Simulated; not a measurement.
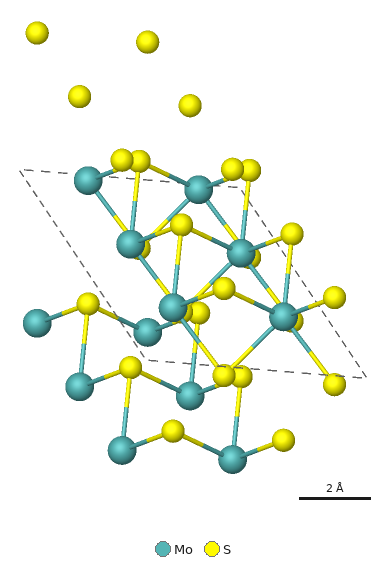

Crystalline MoS2 (R3m): the crystal above a cut along the (0 0 −1) plane of the conventional cell (between a plane of S below and one of Mo above, 1.57 Å apart) is slid rigidly over the whole in-plane cell (a gamma surface). One cut stands in each cell, which starts 18.0 Å high; nothing is relaxed, and the dashed outline marks the cut. The picture shows the perfect crystal around the cut (dashed). The picture is a ball-and-stick view of the layers on both sides of the cut, seen obliquely from above.

Computed with DFT PBE+D3(BJ), scalar-relativistic, plane waves, PAW. Settings: plane-wave cutoff 420 eV; k-point mesh 10 × 10 × 2; occupations gaussian; smearing width 0.05 eV; no spin polarisation. Energies (free energies at the smearing named) are counted from the relaxed crystal.

```
CELL_PARAMETERS angstrom
-1.57647 -2.73053 0.00000
1.57647 -2.73053 0.00000
0.00000 0.00000 17.98960
ATOMIC_POSITIONS crystal
Mo 0.00000 0.00000 0.00002
Mo 0.33333 0.33333 0.33335
Mo 0.66667 0.66667 0.66668
S 0.00000 0.00000 0.75356
S 0.33333 0.33333 0.08689
S 0.66667 0.66667 0.42023
S 0.00000 0.00000 0.57972
S 0.33333 0.33333 0.91306
S 0.66667 0.66667 0.24639
```

What energies does the calculation give on a grid with rows 0.000, 0.167, 0.333, 0.500, 0.667, 0.833, 1.000 and columns 0.000, 0.167, 0.333, 0.500, 0.667, 0.833, 1.000 (slip along a₁ (fraction); slip along a₂ (fraction))?

Answer. Rows: slip along a₁ (fraction); columns: slip along a₂ (fraction); values in mJ/m².

|  | 0.000 | 0.167 | 0.333 | 0.500 | 0.667 | 0.833 | 1.000 |
| --- | --- | --- | --- | --- | --- | --- | --- |
| 0.000 | 0 | 2382 | 6741 | 8870 | 6741 | 2382 | 0 |
| 0.167 | 2382 | 8669 | 15905 | 15905 | 8669 | 2382 | 2382 |
| 0.333 | 6741 | 15905 | 22045 | 15905 | 6741 | 3548 | 6741 |
| 0.500 | 8870 | 15905 | 15905 | 8870 | 3228 | 3228 | 8870 |
| 0.667 | 6741 | 8669 | 6741 | 3228 | 1540 | 3228 | 6741 |
| 0.833 | 2382 | 2382 | 3548 | 3228 | 3228 | 3548 | 2382 |
| 1.000 | 0 | 2382 | 6741 | 8870 | 6741 | 2382 | 0 |

The corners are the perfect crystal. The highest computed fault energy is 22045 mJ/m² at (0.33, 0.33), and the lowest away from the corners 1540 mJ/m² at (0.67, 0.67). Relaxation across the fault would lower these values. The band gap on the mesh, 0.79 eV in the reference, closes at 3 of the 10 computed points.

Timing: 10 of the runs behind this (PBE+D3(BJ) single point; inputs of 9 atoms) took 3.4 to 21 s of wall time each (median 13 s), on 2 threads of Intel Xeon 6975P-C (Granite Rapids). Launch command: `dft run input.yaml --threads 2 --pin off --max-ram 5120MiB --backend cpu --events-out ev --progress --plain --runs-dir out`. The hosts were shared with other jobs. The program was a development build.
